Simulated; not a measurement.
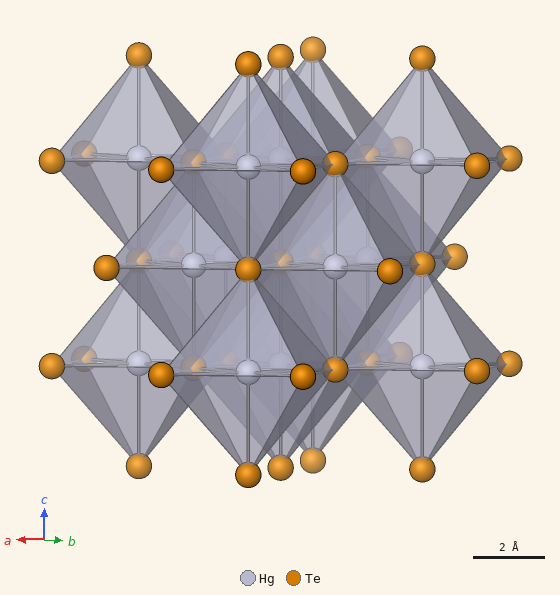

This is solid HgTe (set up in Fm-3m). A polyhedral model of the conventional cell (4 times the calculation's cell), seen from a free direction. Lengths and directions refer to the drawn axes.

Method: DFT, PBE, PAW with the program's default frozen-core files, scalar-relativistic. (plane-wave cutoff 420 eV; k-point mesh 10 × 10 × 10; occupations fermi dirac; smearing width 0.08 eV; no spin polarisation)

Change: All lengths are scaled by +2.0 % (volume +6.0 %), the atoms keeping their fractional coordinates. No relaxation follows.

**Predict the response.**

The energy falls by 71.7 meV per atom. The pressure goes from 10.4 to 5.4 GPa. All forces vanish by symmetry. Some distances before and after: Hg–Te 2.921 → 2.979 Å. The space group stays Fm-3m (No. 225).

The changed structure in the same view:

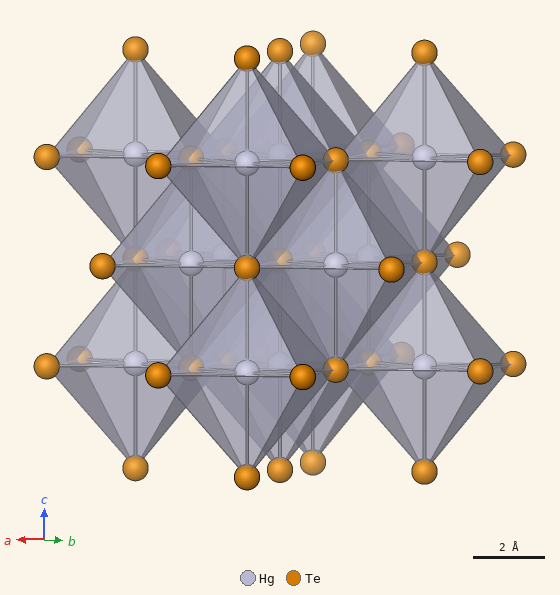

Cost: of two timed runs behind this (inputs of 2 atoms), the shorter took 2.8 s of wall time and the longer 9.6 s, on one thread (processor not recorded). The program was a development build.
